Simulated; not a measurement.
Consider YSb.

Space group Fm-3m; the calculation finds a residual pressure of about −2 GPa at this fixed cell. Spin-orbit coupling, left out here, splits and shifts the levels of such heavy elements, by tenths of an eV up to several eV.

```cif
data_structure
_symmetry_space_group_name_H-M 'P 1'
_symmetry_Int_Tables_number 1
_cell_length_a 6.1900
_cell_length_b 6.1900
_cell_length_c 6.1900
_cell_angle_alpha 90.000
_cell_angle_beta 90.000
_cell_angle_gamma 90.000
_cell_volume 237.18
loop_
_atom_site_label
_atom_site_type_symbol
_atom_site_fract_x
_atom_site_fract_y
_atom_site_fract_z
_atom_site_occupancy
Y1 Y 0.50000 0.00000 0.00000 1
Y2 Y 0.00000 0.50000 0.00000 1
Y3 Y 0.00000 0.00000 0.50000 1
Y4 Y 0.50000 0.50000 0.50000 1
Sb1 Sb 0.00000 0.00000 0.00000 1
Sb2 Sb 0.50000 0.50000 0.00000 1
Sb3 Sb 0.50000 0.00000 0.50000 1
Sb4 Sb 0.00000 0.50000 0.50000 1
```

Level of theory: DFT PBEsol, scalar-relativistic, plane waves, PAW.

Which states lie at the band edges, or at the Fermi level if it is a metal?

The calculation finds no gap at the Fermi level.
The states at the Fermi level: Y 4d (65 %) and Sb 5p (35 %) by Löwdin projection on a minimal orbital set; in space Sb about 65 % and Y about 35 %. The two measures disagree here: the projection uses a minimal set of atomic orbitals, while the spatial cells share out diffuse density by volume.

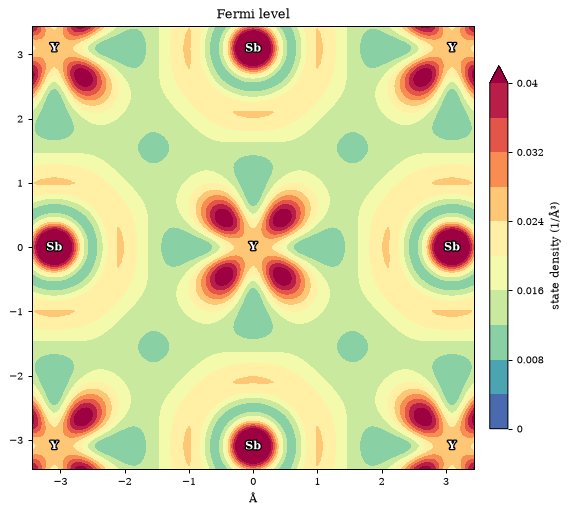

Computed densities of these states (window −0.25 to +0.25 eV about the Fermi level) on the (010) plane of the conventional cell.

Core electrons are frozen (PAW), so the fields are smoothed inside the atomic spheres.

Run time: 5.1 s on 1 thread of Arm Neoverse N1 (shared host), peak memory 0.34 GiB.
